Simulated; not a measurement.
The input:

```
crystal:
  lattice:
    - [4.7362249853, 0.0, 0.0]
    - [-2.3681124927, 4.1016911553, 0.0]
    - [0.0, 0.0, 7.7655390895]
  atoms:
    - { symbol: Eu, position: [0.0, 0.0, 0.0], spin: 7.0, spin_axis: [1.0, 1.0, 1.0] }
    - { symbol: Mg, position: [0.3333333333, 0.6666666667, 0.629490844] }
    - { symbol: Mg, position: [0.6666666667, 0.3333333333, 0.370509156] }
    - { symbol: Sb, position: [0.6666666667, 0.3333333333, 0.7473503292] }
    - { symbol: Sb, position: [0.3333333333, 0.6666666667, 0.2526496708] }
basis:
  ecutwfc: 420
  ecutrho_ratio: 4
kpoints:
  mp_grid: { grid: [6, 6, 4] }
hamiltonian:
  xc: pbe
  hubbard: { sites: [{ species: Eu, l: f, u_eff: 6.0 }] }
scf:
  occupations: { method: gaussian, width: 0.05 }
  lower_state_search: "off"
output:
  forces: true
  stress: true
  eigenvalues: true
  populations: true
  hubbard: { sites: [{ species: Eu, l: f }] }
  dos: { projected: true, de: 0.02 }
magnetization:
  noncollinear: true
  spin_orbit: true
checkpoint:
  read: start.run
  write: ck
  compress: false
  write_wavefunctions: false
  write_every: 100000
```

Launched with:
```bash
dft run input.yaml --threads 4 --pin off --max-ram 7168MiB --backend cpu --events-out ev --progress --plain --runs-dir out
```

How will the Eu f shell be filled?

Counting eigenvalues over 0.6 as filled, Eu has 7 filled f states (f⁷); the eigenvalues sum to 7.0.

The run is magnetic, with a net spin moment of 7.0 μB a cell, so time reversal doesn't pair the spinor levels. Open shells can settle in several states, and this one need not be the lowest.

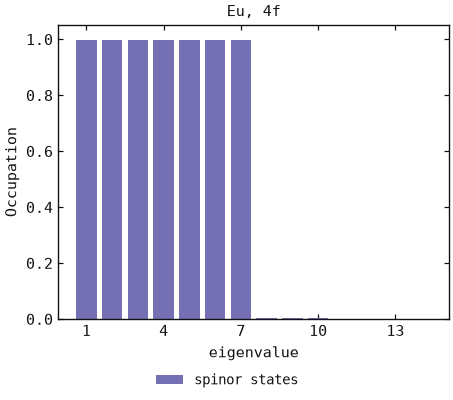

Eigenvalues of the local occupation matrix of the f shell (Löwdin-orthogonalised atomic projectors).

Timing: the PBE+U single point with spin-orbit coupling behind this (5 atoms in its input) took 1.9 min of wall time on 4 threads of Arm Neoverse V2, with a peak memory of 3 GiB. The host was shared, so the time is rough. The program was a development build.
